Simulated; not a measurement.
System: AlNi.

The calculation's input:

```
crystal:
  lattice:
    - [-2.8621655562, 2.8621655562, 2.8621655562]
    - [2.8621655562, -2.8621655562, 2.8621655562]
    - [2.8621655562, 2.8621655562, -2.8621655562]
  atoms:
    - { symbol: Al, position: [0.4985044192, -0.0101139238, 0.5008478867] }
    - { symbol: Al, position: [-0.0014955808, 0.4898860762, 0.5008478867] }
    - { symbol: Al, position: [-0.0014955808, -0.0101139238, 0.0008478867] }
    - { symbol: Al, position: [0.4985044192, 0.4898860762, 0.0008478867] }
    - { symbol: Ni, position: [0.5014955808, 0.5101139238, 0.4991521133] }
    - { symbol: Ni, position: [0.0014955808, 0.0101139238, 0.4991521133] }
    - { symbol: Ni, position: [0.0014955808, 0.5101139238, -0.0008478867] }
    - { symbol: Ni, position: [0.5014955808, 0.0101139238, -0.0008478867] }
basis:
  ecutwfc: 420
kpoints:
  mp_grid: { grid: [8, 8, 8] }
hamiltonian:
  xc: pbesol
scf:
  occupations: { method: gaussian, width: 0.15 }
output:
  forces: true
  stress: true
  eigenvalues: true
  write_density: true
  write_potential: true
  elf: true
  volumetric_format: npy
```

Command:

```sh
dft run input.yaml --threads 2 --pin off --max-ram 5120MiB --backend cpu --events-out ev --progress --plain --runs-dir out
```

Space group P1; changed on purpose from its base cell (all Al atoms moved 0.1 A in one direction); not relaxed (largest force 0.6 eV/Å); computed without spin polarisation.

The calculation used DFT PBEsol, scalar-relativistic, plane waves, PAW.

> Predict the valence pseudo-density and electron localisation function between the atoms.

Al–Ni (2.38 Å): the density is about 0.37 e/Å³ at the midpoint; the ELF is about 0.40 at the midpoint.
Al–Ni (2.50 Å): ρ at the midpoint is about 0.32 e/Å³, with its minimum of 0.24 e/Å³ about 1.0 Å from Al; the ELF is about 0.40 at the midpoint.
Al–Ni (2.58 Å): the density is about 0.28 e/Å³ at the midpoint, with its minimum of 0.22 e/Å³ about 1.0 Å from Al; the ELF is about 0.40 at the midpoint.

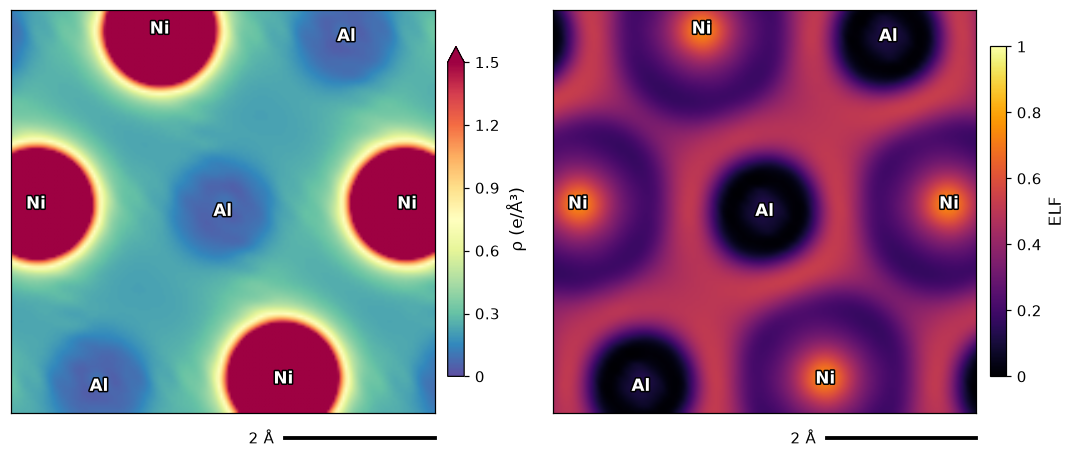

Computed valence pseudo-density and electron localisation function on the (001) plane of the calculation cell, in this order. 

Core electrons are frozen (PAW), and the valence fields are smoothed inside the atomic spheres.

Timing: the PBEsol single point behind this (8 atoms in its input) took 67 s of wall time on 2 threads of Intel Xeon Platinum 8175M (Skylake/Cascade Lake), with a peak memory of 1.1 GiB. The host was shared, so the time is rough. The program was a development build.
